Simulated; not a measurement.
```xyz
40
Lattice="1.6605 -6.7108 -7.4958 -6.6419 1.9174 -7.4958 4.9814 4.7934 -7.4958" Properties=species:S:1:pos:R:3 pbc="T T T"
Mo    1.6597    2.8953   -7.4852
Mo   -1.6607    4.7981  -15.0155
Mo   -1.6550    2.8857   -7.4854
Mo    4.9924   -0.9530  -15.0155
Mo   -1.6545   -0.9562  -15.0010
Mo    3.3334   -0.0018   -7.4854
Mo   -3.3270   -0.0123   -7.4852
Mo   -3.3146   -3.8392  -15.0156
Mo    1.6656   -0.9567  -15.0010
Mo    1.6844   -2.8771   -7.4852
Mo    0.0060    1.9190  -15.0010
Mo    0.0057    0.0020   -7.4110
Mo   -1.6614   -2.8781   -7.4854
Se    1.6524    2.8676  -13.3161
Se    0.0126   -1.9904   -5.7582
Se   -1.6396    2.8879  -13.3292
Se   -1.7232    0.9922   -5.7581
Se    5.0015   -2.8548  -13.3375
Se    3.3275   -0.0160  -13.3292
Se   -3.2994   -0.0047  -13.3161
Se    1.7277    1.0042   -5.7582
Se   -0.0181    5.7569  -13.3374
Se    1.6641   -2.8570  -13.3161
Se   -4.9663   -2.8961  -13.3374
Se    0.0057    0.0020  -13.3319
Se   -1.6709   -2.8658  -13.3293
Se   -3.3089   -1.9182   -9.1690
Se    0.0087   -1.8862   -9.1168
Se   -1.6642    2.8637  -16.6712
Se   -1.6311    0.9436   -9.1168
Se    3.3492    3.8552   -9.2252
Se    3.3189    0.0173  -16.6712
Se    3.3259   -1.9085   -9.1690
Se    1.6395    0.9487   -9.1168
Se   -5.0030    0.9710   -9.2253
Se    0.0001    3.8325   -9.1690
Se    1.6708   -4.8201   -9.2253
Se    0.0057    0.0020  -16.6718
Se   -1.6377   -2.8750  -16.6712
Mo    0.0057    0.0020   -3.9821
```

Spin-polarised.

The calculation used an electronic-structure code, DFT PBE, scalar-relativistic, plane waves, PAW.

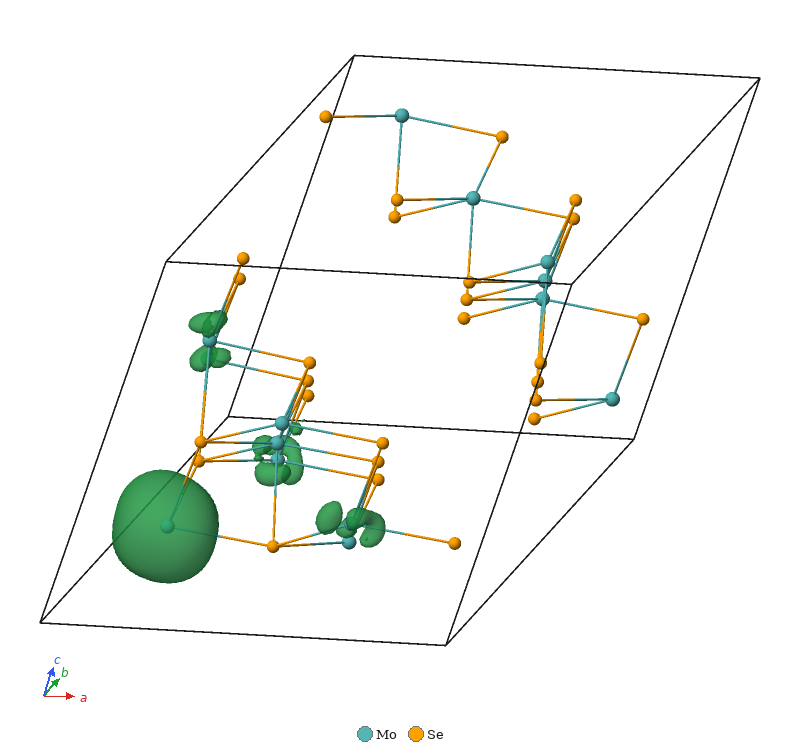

Mo7Se13 (cell with a defect). Isosurfaces of the magnetisation density (up minus down) at +0.08 (green) and −0.08 e/Å³ (red), seen at an oblique angle. Sticks mark near contacts.

Question: Where is the spin, and how is it ordered?

Answer: The largest spin moments sit on Mo: +2.9 μB in one cell of 40 atoms, with smaller moments on other sites: Mo (up to +0.22 μB): with much of the spin spread outside that site. The cell of the calculation (40 atoms) carries 6.0 μB of net spin moment. Only one sign reaches the isovalue.

Timing: the PBE relaxation behind this (40 atoms in its input) took 5.7 min of wall time on 4 threads of Arm Neoverse V1, with a peak memory of 6 GiB. Command: `dft run input.yaml --threads 4 --pin off --max-ram 10240MiB --backend cpu --events-out ev --progress --plain --runs-dir out`. The host was shared, so the time is rough. The program was a development build.
